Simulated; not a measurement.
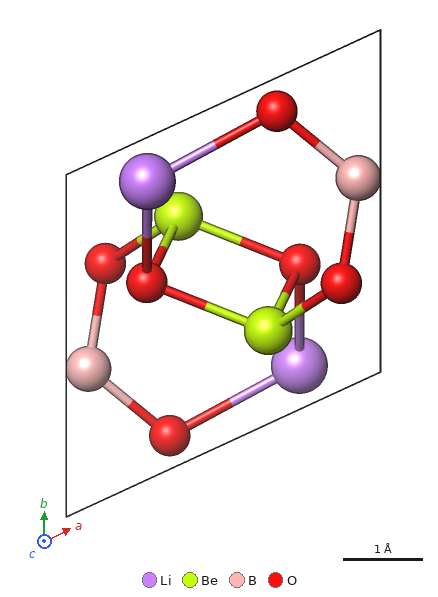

This ball-and-stick model is shown along the c axis. The parallelepiped is the conventional unit cell.

The box has a = 4.657 Å, b = 4.717 Å, c = 5.933 Å, α = 68.22°, β = 72.01°, γ = 61.02°.

What composition does the cell have?

LiBeBO3. The cell holds 2 Li, 2 Be, 2 B, 6 O, counting shared atoms by their share.

How far does the bonding extend?

With all bonds counted the structure is a three-dimensional framework. Leaving out the bonds to Li, what remains is BeBO3 layers parallel to (001).

The geometry is that of a measured structure from the Crystallography Open Database, scaled to 102.0 % of the listed volume, without relaxation. It was run through an electronic-structure code as a DFT input.

Timing: the run behind this (12 atoms in its input) needed 2 min (wall time) on one thread (processor not recorded). The program was a development build.
